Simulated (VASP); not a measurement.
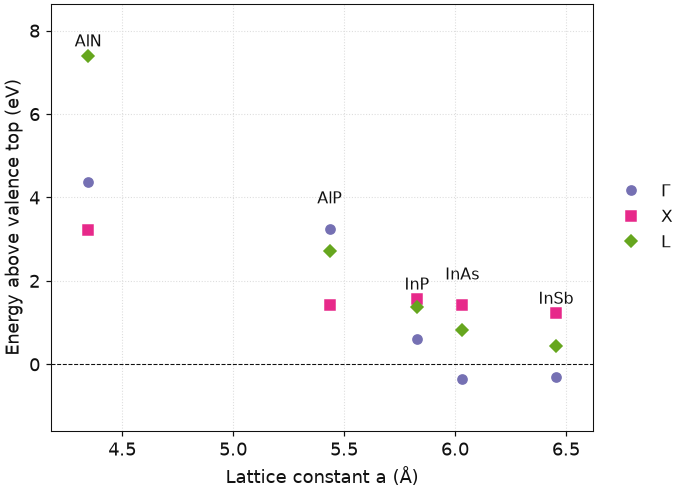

Lowest conduction level at each named k point, counted from the valence-band top at Γ, for five zincblende crystals against the lattice constant, each in the cell that this method relaxed. A negative value at Γ means that the s-like level, then filled, lies under the p-like triplet: the bands are inverted and there is no gap. All by VASP with LDA, without spin-orbit coupling, no moments; potentials: VASP PAW LDA potentials, release 64 (Al, N) (AlN); VASP PAW LDA potentials, release 64 (Al, P) (AlP); VASP PAW LDA potentials, release 64 (In_d, P) (InP); VASP PAW LDA potentials, release 64 (In_d, As) (InAs); VASP PAW LDA potentials, release 64 (In_d, Sb) (InSb).

> Does the value at Γ follow the lattice constant?

Loosely: it tends to fall by about 2.5 eV per Å (correlation −0.93). More than one element changes from compound to compound, so size isn't the only cause. The lowest value is −0.36 eV (InAs) and the highest 4.37 eV (AlN).

> With the valence top at Γ, which of these have their lowest conduction level there too?

InP (direct among these points); AlN has it at X and AlP has it at X. InAs and InSb are inverted, with no gap.

| compound | a (Å) | k mesh | Γ (eV) | X (eV) | L (eV) |
| --- | --- | --- | --- | --- | --- |
| AlN | 4.347 | 12×12×12 | 4.37 | 3.23 | 7.40 |
| AlP | 5.435 | 8×8×8 | 3.24 | 1.42 | 2.72 |
| InP | 5.829 | 10×10×10 | 0.60 | 1.57 | 1.37 |
| InAs | 6.032 | 12×12×12 | −0.36 | 1.41 | 0.82 |
| InSb | 6.455 | 10×10×10 | −0.30 | 1.23 | 0.44 |

Spin-orbit coupling is left out, which matters for Sb, In and As. LDA, GGA and most meta-GGA functionals understate gaps. AlP, InP and InAs: the cell was derived from a database entry in an earlier step, so it needn't be the measured one. The usual form of AlN is wurtzite. The cell was derived from a database entry in an earlier step, so it needn't be the measured one. Measured InAs has a positive gap at its own volume; this functional understates it. Measured InSb has a positive gap at its own volume; this functional understates it.

Time and hardware: 5 timed runs behind this (LDA cell relaxation; inputs of 2 atoms) took 13 to 94 s of wall time each (median 33 s), on one MPI rank of various Intel Xeon processors. Launch command: `mpirun -np 1 vasp_std > vasp.out`. The hosts were shared with other jobs, which can slow a run.
